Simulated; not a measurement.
**Ti₁₄Si: nudged elastic band (part 1 of 2)**

The run: nudged elastic band of Ti₁₄Si (defect cell, 15 atoms in the cell). Method and program: DFT PBE, scalar-relativistic, plane waves, PAW, no spin polarisation.

The structure derives from an entry of the Crystallography Open Database. It belongs to a series of runs on one base structure; here: climbing-image band for the jump of Si by 3.01 A. Figures and captions count atoms from 1; the log counts them from 0 in places.

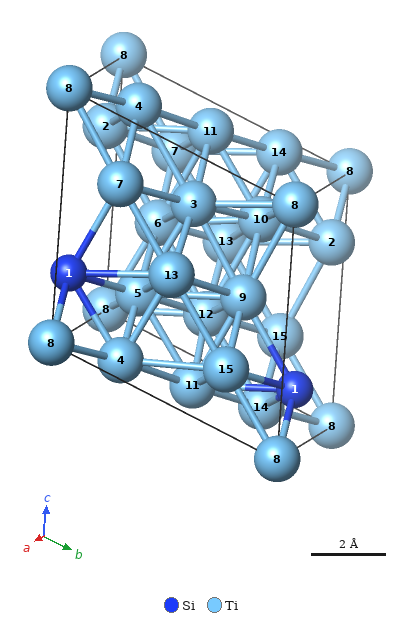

**Figure 1.** The structure as given in the input (ball-and-stick view of the cell of the calculation, seen slightly off an axis; atoms are numbered from 1 in the order of the input).

Input file:
```yaml
crystal:
  lattice:
    - [-4.1120350457, -4.1120350457, -4.1120350457]
    - [-4.1120350457, 4.1120350457, 4.1120350457]
    - [4.1120350457, 4.1120350457, -4.1120350457]
  atoms:
    - { symbol: Si, position: [0.7542577891, 0.0, 0.2457422109] }
    - { symbol: Ti, position: [0.2429377812, 0.0, 0.7570622188] }
    - { symbol: Ti, position: [0.759796319, 0.5136562573, 0.7538599383] }
    - { symbol: Ti, position: [0.7599523914, 0.2489600983, 0.0182118966] }
    - { symbol: Ti, position: [0.5064056297, 0.2478661513, 0.247686732] }
    - { symbol: Ti, position: [0.2307482017, 0.2489600983, 0.4890077069] }
    - { symbol: Ti, position: [0.0001794193, 0.2478661513, 0.7414605216] }
    - { symbol: Ti, position: [-0.0040677481, 0.0, 0.0040677481] }
    - { symbol: Ti, position: [0.752313268, 0.7521338487, 0.4935943703] }
    - { symbol: Ti, position: [0.5109922931, 0.7510399017, 0.7692517983] }
    - { symbol: Ti, position: [0.5035524429, 0.5070878737, 0.0035354308] }
    - { symbol: Ti, position: [0.2461400617, 0.4863437427, 0.240203681] }
    - { symbol: Ti, position: [-0.0035354308, 0.4929121263, 0.4964475571] }
    - { symbol: Ti, position: [0.2585394784, 0.7521338487, -0.0001794193] }
    - { symbol: Ti, position: [-0.0182118966, 0.7510399017, 0.2400476086] }
basis:
  ecutwfc: 420
  xc_grid: 2
kpoints:
  mp_grid: { grid: [4, 4, 4], shift: [0.5, 0.5, 0.5] }
hamiltonian:
  xc: pbe
scf:
  occupations: { method: gaussian, width: 0.1 }
output:
  forces: true
neb:
  images: 5
  f_tol: 0.05
  max_iterations: 70
  order_check: false
  final_atoms:
    - { symbol: Si, position: [0.4957421291, 0.0, 0.5042578709] }
    - { symbol: Ti, position: [0.2540674688, 0.0, 0.7459325312] }
    - { symbol: Ti, position: [0.7464477935, 0.4929123131, 0.7464645196] }
    - { symbol: Ti, position: [0.739007616, 0.2489600492, -0.0192518986] }
    - { symbol: Ti, position: [0.4976869952, 0.2478659908, 0.2564058014] }
    - { symbol: Ti, position: [0.2682119478, 0.2489600492, 0.5099524332] }
    - { symbol: Ti, position: [-0.0085398106, 0.2478659908, 0.7501789957] }
    - { symbol: Ti, position: [0.0070622236, 0.0, -0.0070622236] }
    - { symbol: Ti, position: [0.7435941986, 0.7521340092, 0.5023130048] }
    - { symbol: Ti, position: [0.4900475668, 0.7510399508, 0.7317880522] }
    - { symbol: Ti, position: [0.4902034817, 0.4863434753, -0.0038600064] }
    - { symbol: Ti, position: [0.2535354804, 0.5070876869, 0.2535522065] }
    - { symbol: Ti, position: [0.0038600064, 0.5136565247, 0.5097965183] }
    - { symbol: Ti, position: [0.2498210043, 0.7521340092, 0.0085398106] }
    - { symbol: Ti, position: [0.0192518986, 0.7510399508, 0.260992384] }
```

Run on 4 threads of Intel Xeon @ 2.90GHz (Ice Lake), 16 GiB of memory available, shared host.

Command:
```bash
dft run input.yaml --threads 4 --pin off --max-ram 8192MiB --backend cpu --events-out ev --progress --plain --runs-dir out
```

The program's output:
```
Warning: neb: disabling space-group detection — the band's intermediate images generally break the endpoint symmetry, so no spatial operation reduces the k-mesh or symmetrises the density, except that a semilocal band can use its path's symmetry ahead of convergence; time reversal is kept, so that k and −k are solved as one point where they differ and the mesh holds both, and exact exchange and, on two spinor components, a DFT+U term hold to it where the run has them: on two components no moment then forms, and a state that bears one, which a typed moment (crystal.atoms[].spin; refused beside efield: under a hybrid functional) reaches, can lie lower, under hf by electronvolts; crystal.symmetry.detect: false (a key that needs symmetry detection or time reversal refuses this as the deck is read) with time_reversal: false beside it drops time reversal too
Engine: dft, x86_64-unknown-linux-gnu
Pseudopotentials: kind: paw
Pseudopotential: Si, paw, valence charge 4, recommended cutoff 420 eV (normal), Si.paw
Pseudopotential: Ti, paw, valence charge 12, recommended cutoff 420 eV (normal), Ti.paw
Functional definition: PBE
  parameter kappa = 0.804
  parameter beta = 0.06672455060314922
  exchange = pbe_x(kappa = kappa, mu = beta*pi^2/3)
  correlation = pbe_c(beta = beta)
parallel-image band execution: 4 concurrent image workers
NEB image 0
Crystal: 15 atoms, lattice volume = 278.119 Å³
Basis set: ecut = 420 eV, 5425 PW (Γ), exchange–correlation on 96×96×96 points (8 copies of the dense FFT grid, shifted against one another)
Bands: 104, of which v1, the nominal top of the filled ones, is band 86 counted from 1 (85 counted from 0)
Symmetry: 1 space group operations
k-points: 32 of 64 (time reversal used)
Non-local potential: Si, projectors of the file, l = 0: 2, l = 1: 2, l = 2: 2
Non-local potential: Ti, projectors of the file, l = 0: 3, l = 1: 2, l = 2: 3, l = 3: 1
PAW form: soft (Blöchl's): semilocal exchange-correlation on the pseudo side does not see the compensation charge
PAW one-centre angular grid: Si, 110 points (default); XC on 64 Gauss nodes
PAW one-centre angular grid: Ti, 590 points (default); XC on 64 Gauss nodes
Initial density: superposition of atomic densities (neutral atoms: chi_scale 0, normalization atom), corrected by the library's trained network
Initial wavefunctions: pseudopotential atomic-orbital guess
Functional: x = pbe(κ = 0.804, μ = 0.2195149727645171), c = pbe(β = 0.06672455060314922)
SCF iter   1: F=—  HF=-35630.037992 eV  |F-HF|=—  |Δ(HF+E_count)|=         —  Δρ=6.42e-3  dr2=1.83e-1  ethr=1.77e-3  ⟨swp⟩=7.5  Hψ=14115  notcnv=0
preconditioner: auto → Kerker (q_TF=auto, 2.518 Å⁻¹)  [metal: Δε(μ)=0.007 eV  Ē_g=2.540 eV  σ=0.100 eV  W_gap=0.04  n_scr=78 (ndim 8)  ℏωp=17.2 eV  f_vac=0.000  D(μ)=22.07/eV (n_scr^D=248)]
SCF iter   2: F=—  HF=-35630.024730 eV  |F-HF|=—  |Δ(HF+E_count)|=   1.33e-2  Δρ=3.12e-3  dr2=4.78e-2  ethr=1.06e-4  ⟨swp⟩=1.7  Hψ=3878  notcnv=0  defer=1
SCF iter   3: F=—  HF=-35630.019426 eV  |F-HF|=—  |Δ(HF+E_count)|=   5.30e-3  Δρ=7.45e-4  dr2=5.03e-3  ethr=2.78e-5  ⟨swp⟩=2.0  Hψ=4025  notcnv=0  defer=1
SCF iter   4: F=—  HF=-35630.018613 eV  |F-HF|=—  |Δ(HF+E_count)|=   8.13e-4  Δρ=2.79e-4  dr2=6.34e-4  ethr=2.92e-6  ⟨swp⟩=2.0  Hψ=4073  notcnv=0  defer=1
SCF iter   5: F=—  HF=-35630.018531 eV  |F-HF|=—  |Δ(HF+E_count)|=   8.15e-5  Δρ=1.50e-4  dr2=1.42e-4  ethr=3.69e-7  ⟨swp⟩=2.1  Hψ=4093  notcnv=0  defer=1
SCF iter   6: F=—  HF=-35630.018516 eV  |F-HF|=—  |Δ(HF+E_count)|=   1.54e-5  Δρ=4.80e-5  dr2=1.18e-5  ethr=8.23e-8  ⟨swp⟩=2.0  Hψ=4041  notcnv=0  defer=1
SCF iter   7: F=—  HF=-35630.018314 eV  |F-HF|=—  |Δ(HF+E_count)|=   2.02e-4  Δρ=1.63e-5  dr2=1.11e-6  ethr=6.84e-9  ⟨swp⟩=2.0  Hψ=4123  notcnv=0  defer=1
SCF iter   8: F=—  HF=-35630.018314 eV  |F-HF|=—  |Δ(HF+E_count)|=   1.80e-7  Δρ=6.58e-6  dr2=2.03e-7  ethr=6.45e-10  ⟨swp⟩=2.0  Hψ=4145  notcnv=0  defer=1
SCF iter   9: F=-35630.018314 eV  HF=-35630.018314 eV  |F-HF|=1.01e-8  |Δ(HF+E_count)|=   6.58e-9  Δρ=2.26e-6  dr2=2.52e-8  ethr=5.81e-11  ⟨swp⟩=4.1  Hψ=10030  notcnv=0
SCF 1 converged in 9 iterations: F = -35630.018314 eV  dr2 = 2.52e-8
  greatest PAW one-centre occupation: 0.999 electrons in one spin orbital (limit 2), on the Ti atom at site 2 (counted from 0), in its partial waves of l = 0
NSCF: frozen V_eff on 32 k-points
NEB image 6
SCF iter   1: F=—  HF=-35630.037968 eV  |F-HF|=—  |Δ(HF+E_count)|=         —  Δρ=6.43e-3  dr2=1.83e-1  ethr=1.77e-3  ⟨swp⟩=7.5  Hψ=14134  notcnv=0
preconditioner: auto → Kerker (q_TF=auto, 2.518 Å⁻¹)  [metal: Δε(μ)=0.007 eV  Ē_g=2.540 eV  σ=0.100 eV  W_gap=0.04  n_scr=78 (ndim 8)  ℏωp=17.2 eV  f_vac=0.000  D(μ)=22.06/eV (n_scr^D=248)]
SCF iter   2: F=—  HF=-35630.024732 eV  |F-HF|=—  |Δ(HF+E_count)|=   1.32e-2  Δρ=3.12e-3  dr2=4.77e-2  ethr=1.06e-4  ⟨swp⟩=1.6  Hψ=3878  notcnv=0  defer=1
SCF iter   3: F=—  HF=-35630.019418 eV  |F-HF|=—  |Δ(HF+E_count)|=   5.31e-3  Δρ=7.44e-4  dr2=5.03e-3  ethr=2.77e-5  ⟨swp⟩=2.0  Hψ=4025  notcnv=0  defer=1
SCF iter   4: F=—  HF=-35630.018603 eV  |F-HF|=—  |Δ(HF+E_count)|=   8.15e-4  Δρ=2.71e-4  dr2=6.01e-4  ethr=2.92e-6  ⟨swp⟩=2.0  Hψ=4074  notcnv=0  defer=1
SCF iter   5: F=—  HF=-35630.018525 eV  |F-HF|=—  |Δ(HF+E_count)|=   7.76e-5  Δρ=1.47e-4  dr2=1.33e-4  ethr=3.50e-7  ⟨swp⟩=2.1  Hψ=4094  notcnv=0  defer=1
SCF iter   6: F=—  HF=-35630.018520 eV  |F-HF|=—  |Δ(HF+E_count)|=   5.40e-6  Δρ=4.74e-5  dr2=1.14e-5  ethr=7.72e-8  ⟨swp⟩=2.0  Hψ=4036  notcnv=0  defer=1
SCF iter   7: F=—  HF=-35630.018314 eV  |F-HF|=—  |Δ(HF+E_count)|=   2.06e-4  Δρ=1.58e-5  dr2=1.02e-6  ethr=6.60e-9  ⟨swp⟩=2.0  Hψ=4129  notcnv=0  defer=1
SCF iter   8: F=—  HF=-35630.018314 eV  |F-HF|=—  |Δ(HF+E_count)|=   1.76e-7  Δρ=6.43e-6  dr2=1.96e-7  ethr=5.92e-10  ⟨swp⟩=2.1  Hψ=4143  notcnv=0  defer=1
SCF iter   9: F=-35630.018314 eV  HF=-35630.018314 eV  |F-HF|=8.02e-9  |Δ(HF+E_count)|=   4.87e-9  Δρ=2.15e-6  dr2=2.22e-8  ethr=5.81e-11  ⟨swp⟩=4.1  Hψ=10018  notcnv=0
SCF 2 converged in 9 iterations: F = -35630.018314 eV  dr2 = 2.22e-8
[... from here on the iterations of each SCF are left out, up to the last one ...]
NSCF: frozen V_eff on 32 k-points
NEB end point (image 0): max|allowed force component| = 1.994e-2 eV/Å (the criterion of neb.relax_end_points is 1.000e-2)
NEB end point (image 6): max|allowed force component| = 1.994e-2 eV/Å (the criterion of neb.relax_end_points is 1.000e-2)
NEB image 1
preconditioner: auto → Kerker (q_TF=auto, 2.518 Å⁻¹)  [metal: Δε(μ)=0.005 eV  Ē_g=2.499 eV  σ=0.100 eV  W_gap=0.03  n_scr=78 (ndim 8)  ℏωp=17.2 eV  f_vac=0.000  D(μ)=24.31/eV (n_scr^D=320)]
SCF 3 converged in 8 iterations: F = -35629.492572 eV  dr2 = 7.62e-8
NEB image 2
preconditioner: auto → Kerker (q_TF=auto, 2.518 Å⁻¹)  [metal: Δε(μ)=0.002 eV  Ē_g=2.466 eV  σ=0.100 eV  W_gap=0.01  n_scr=78 (ndim 8)  ℏωp=17.2 eV  f_vac=0.000  D(μ)=23.80/eV (n_scr^D=320)]
SCF 4 converged in 8 iterations: F = -35628.617234 eV  dr2 = 4.51e-8
NEB image 3
preconditioner: auto → Kerker (q_TF=auto, 2.518 Å⁻¹)  [metal: Δε(μ)=0.007 eV  Ē_g=2.444 eV  σ=0.100 eV  W_gap=0.04  n_scr=78 (ndim 8)  ℏωp=17.2 eV  f_vac=0.000  D(μ)=25.16/eV (n_scr^D=320)]
SCF 5 converged in 8 iterations: F = -35628.198890 eV  dr2 = 2.52e-8
NEB image 4
SCF 6 converged in 8 iterations: F = -35628.617234 eV  dr2 = 4.49e-8
NEB image 5
SCF 7 converged in 8 iterations: F = -35629.492573 eV  dr2 = 7.54e-8
NEB iter   1: max|band force component| = 7.569e-1 eV/Å  barrier→ = 1.8194 eV  barrier← = 1.8194 eV  Δτ_max = 0.1176 Å  (58 SCF iters)
NEB image 1
Initial density: handed on by an earlier stage of this run
Initial wavefunctions: those handed on with the density
preconditioner: auto → Kerker (q_TF=auto, 2.518 Å⁻¹)  [metal: Δε(μ)=0.007 eV  Ē_g=2.506 eV  σ=0.100 eV  W_gap=0.04  n_scr=78 (ndim 8)  ℏωp=17.2 eV  f_vac=0.001  D(μ)=23.36/eV (n_scr^D=320)]
SCF 8 converged in 9 iterations: F = -35629.565118 eV  dr2 = 5.50e-9
NEB image 2
preconditioner: auto → Kerker (q_TF=auto, 2.518 Å⁻¹)  [metal: Δε(μ)=0.015 eV  Ē_g=2.464 eV  σ=0.100 eV  W_gap=0.08  n_scr=78 (ndim 8)  ℏωp=17.2 eV  f_vac=0.000  D(μ)=24.59/eV (n_scr^D=320)]
SCF 9 converged in 8 iterations: F = -35628.830969 eV  dr2 = 9.86e-8
NEB image 3
preconditioner: auto → Kerker (q_TF=auto, 2.518 Å⁻¹)  [metal: Δε(μ)=0.009 eV  Ē_g=2.445 eV  σ=0.100 eV  W_gap=0.05  n_scr=78 (ndim 8)  ℏωp=17.2 eV  f_vac=0.000  D(μ)=25.45/eV (n_scr^D=320)]
SCF 10 converged in 8 iterations: F = -35628.527871 eV  dr2 = 5.53e-8
NEB image 4
SCF 11 converged in 8 iterations: F = -35628.830971 eV  dr2 = 9.84e-8
NEB image 5
SCF 12 converged in 9 iterations: F = -35629.565121 eV  dr2 = 5.52e-9
NEB iter   2: max|band force component| = 2.153e-1 eV/Å  barrier→ = 1.4904 eV  barrier← = 1.4904 eV  CI = image 3  Δτ_max = 0.0571 Å  (42 SCF iters)
[... from here on the SCF iterations and repeated set-up lines of each step are left out, up to the last step ...]
NEB image 1
SCF 13 converged in 9 iterations: F = -35629.630190 eV  dr2 = 9.66e-9
NEB image 2
SCF 14 converged in 8 iterations: F = -35628.889967 eV  dr2 = 5.10e-8
NEB image 3
SCF 15 converged in 8 iterations: F = -35628.582482 eV  dr2 = 1.43e-8
NEB image 4
SCF 16 converged in 8 iterations: F = -35628.889969 eV  dr2 = 5.08e-8
NEB image 5
SCF 17 converged in 9 iterations: F = -35629.630195 eV  dr2 = 9.67e-9
NEB iter   3: max|band force component| = 1.157e-1 eV/Å  barrier→ = 1.4358 eV  barrier← = 1.4358 eV  CI = image 3  Δτ_max = 0.0364 Å  (42 SCF iters)
NEB image 1
SCF 18 converged in 7 iterations: F = -35629.673576 eV  dr2 = 7.89e-8
NEB image 2
SCF 19 converged in 7 iterations: F = -35628.911758 eV  dr2 = 3.14e-8
NEB image 3
SCF 20 converged in 7 iterations: F = -35628.585938 eV  dr2 = 1.34e-8
NEB image 4
SCF 21 converged in 7 iterations: F = -35628.911760 eV  dr2 = 3.13e-8
NEB image 5
SCF 22 converged in 7 iterations: F = -35629.673580 eV  dr2 = 7.90e-8
NEB iter   4: max|band force component| = 6.712e-2 eV/Å  barrier→ = 1.4324 eV  barrier← = 1.4324 eV  CI = image 3  Δτ_max = 0.0112 Å  (35 SCF iters)
NEB image 1
preconditioner: auto → Kerker (q_TF=auto, 2.518 Å⁻¹)  [metal: Δε(μ)=0.002 eV  Ē_g=2.507 eV  σ=0.100 eV  W_gap=0.01  n_scr=78 (ndim 8)  ℏωp=17.2 eV  f_vac=0.001  D(μ)=20.80/eV (n_scr^D=224)]
SCF 23 converged in 7 iterations: F = -35629.669529 eV  dr2 = 3.37e-8
NEB image 2
preconditioner: auto → Kerker (q_TF=auto, 2.518 Å⁻¹)  [metal: Δε(μ)=0.021 eV  Ē_g=2.468 eV  σ=0.100 eV  W_gap=0.12  n_scr=78 (ndim 8)  ℏωp=17.2 eV  f_vac=0.000  D(μ)=22.88/eV (n_scr^D=248)]
SCF 24 converged in 6 iterations: F = -35628.909893 eV  dr2 = 6.83e-8
NEB image 3
preconditioner: auto → Kerker (q_TF=auto, 2.518 Å⁻¹)  [metal: Δε(μ)=0.014 eV  Ē_g=2.452 eV  σ=0.100 eV  W_gap=0.08  n_scr=78 (ndim 8)  ℏωp=17.2 eV  f_vac=0.000  D(μ)=23.85/eV (n_scr^D=320)]
SCF 25 converged in 6 iterations: F = -35628.586226 eV  dr2 = 6.53e-9
NEB image 4
SCF 26 converged in 6 iterations: F = -35628.909895 eV  dr2 = 6.84e-8
NEB image 5
iter 1 solved again at ethr=1.27e-5 eV; its pass at ethr=3.10e-3 eV (dr2=2.18e-2 eV) is discarded
SCF iter   1: F=—  HF=-35629.672004 eV  |F-HF|=—  |Δ(HF+E_count)|=         —  Δρ=1.59e-3  dr2=2.24e-2  ethr=1.27e-5  ⟨swp⟩=2.0  Hψ=12120  notcnv=0
SCF iter   2: F=—  HF=-35629.670318 eV  |F-HF|=—  |Δ(HF+E_count)|=   1.69e-3  Δρ=6.69e-4  dr2=4.53e-3  ethr=1.27e-5  ⟨swp⟩=1.0  Hψ=3328  notcnv=0
SCF iter   3: F=—  HF=-35629.669733 eV  |F-HF|=—  |Δ(HF+E_count)|=   5.84e-4  Δρ=1.62e-4  dr2=1.87e-4  ethr=2.63e-6  ⟨swp⟩=2.0  Hψ=4193  notcnv=0
SCF iter   4: F=—  HF=-35629.669698 eV  |F-HF|=—  |Δ(HF+E_count)|=   3.51e-5  Δρ=4.18e-5  dr2=1.49e-5  ethr=1.08e-7  ⟨swp⟩=2.0  Hψ=4310  notcnv=0
SCF iter   5: F=—  HF=-35629.669533 eV  |F-HF|=—  |Δ(HF+E_count)|=   1.65e-4  Δρ=1.42e-5  dr2=1.29e-6  ethr=8.68e-9  ⟨swp⟩=2.0  Hψ=4223  notcnv=0
SCF iter   6: F=—  HF=-35629.669533 eV  |F-HF|=—  |Δ(HF+E_count)|=   1.64e-7  Δρ=5.95e-6  dr2=2.40e-7  ethr=7.49e-10  ⟨swp⟩=2.0  Hψ=4292  notcnv=0
SCF iter   7: F=-35629.669533 eV  HF=-35629.669533 eV  |F-HF|=8.66e-9  |Δ(HF+E_count)|=   1.26e-8  Δρ=2.26e-6  dr2=3.37e-8  ethr=5.81e-11  ⟨swp⟩=4.0  Hψ=9985  notcnv=0
SCF 27 converged in 7 iterations: F = -35629.669533 eV  dr2 = 3.37e-8
NEB image 1
NSCF: frozen V_eff on 32 k-points
NEB image 2
NSCF: frozen V_eff on 32 k-points
NEB image 4
NSCF: frozen V_eff on 32 k-points
NEB image 5
NSCF: frozen V_eff on 32 k-points
NEB image 3
NSCF: frozen V_eff on 32 k-points
the band table was solved once a step of the walk had ended and its energy, with any forces and stress, was formed, with the checks that follow a solve (12885 applications of the Hamiltonian). They found nothing against the state; the energy, forces and stress were not computed again (output.eigenvalues in the input reference)
NEB iter   5: max|band force component| = 1.604e-2 eV/Å  barrier→ = 1.4321 eV  barrier← = 1.4321 eV  CI = image 3  Δτ_max = 0.0000 Å  (32 SCF iters)
```

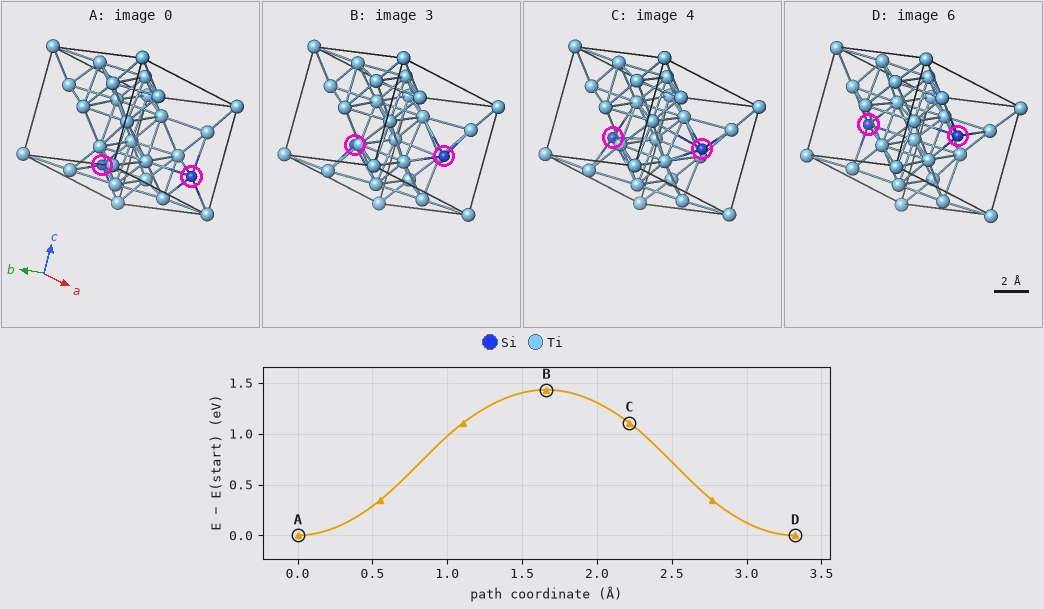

**Figure 2.** Images of the last band (counted from 0; ball-and-stick, simulation cell, seen at an oblique angle), with the moving atom and its periodic copies ringed, above the energy along the path; the line is a cubic interpolation that uses the forces. The highest image is number 3, 1.432 eV above the start and 1.432 eV above the end (the climbing image); start and end have the same energy. The path is 3.32 Å long, and Si1 moves most (3.01 Å). The band converged in 5 iterations.

```
SCF converged after 6 iterations
Free energy (F): -35628.586226 eV
Harris-Foulkes:  -35628.586226 eV  (|F-HF|=3.62e-9)
Internal energy: -35628.466456 eV  (E = F + TS)
E sigma→0 (E₀):  -35628.526341 eV
Entropy (-TS):   -0.119770 eV (-7.985 meV/atom)
Fermi energy:    11.905266 eV
--- Per-component energies (eV) ---
  E_band       = -2406.539513
  E_kinetic    = 3844.528856
  E_local      = -13181.531113  (includes V_loc(G=0)·N_el)
  E_nonlocal   = 142.337338
  E_hartree    = 5465.419609
  E_xc         = -1414.158916
  E_vxc        = -1746.398611  (∫ρ·V_xc dr)
  E_paw        = -15179.686397  (= ΣΔE_a)
  E_vpaw       = -2396.319177  (= ΣTr[D̂ρ^β])
  E_aug_tail   = 0.001661  (compensation charges beyond the density's cutoff)
  E_ewald      = -15305.377494
  E_smearing   = -0.119770  (= −TS)
  E_closure    = 0.000000  (closes the sum)
  Σ components = -35628.586226   (vs F -35628.586226, Δ=0.00e0)
--- Forces (eV/Å), atoms counted from 1 ---
  atom   1  Si    -0.00000014     0.00000008     0.00000006
  atom   2  Ti     0.00340774     0.00340779    -0.00000008
  atom   3  Ti     0.00082555     0.00075114     0.00000005
  atom   4  Ti     0.00445420    -0.00445369    -0.00000046
  atom   5  Ti    -0.00280206     0.00280184    -0.00260029
  atom   6  Ti     0.00445372    -0.00445358     0.00000028
  atom   7  Ti    -0.00280132     0.00280243     0.00260052
  atom   8  Ti    -0.00340799    -0.00340768    -0.00000019
  atom   9  Ti     0.00280252    -0.00280173     0.00259969
  atom  10  Ti    -0.00445421     0.00445418     0.00000011
  atom  11  Ti    -0.00082648    -0.00075228    -0.00000037
  atom  12  Ti     0.00075187     0.00082586     0.00000000
  atom  13  Ti    -0.00075173    -0.00082652     0.00000043
  atom  14  Ti     0.00280201    -0.00280199    -0.00259983
  atom  15  Ti    -0.00445321     0.00445374     0.00000014
  max |Σ_I F_I| component: 4.72e-7 eV/Å
--- Band table (eV; the first three rows and the last of 32) ---
```
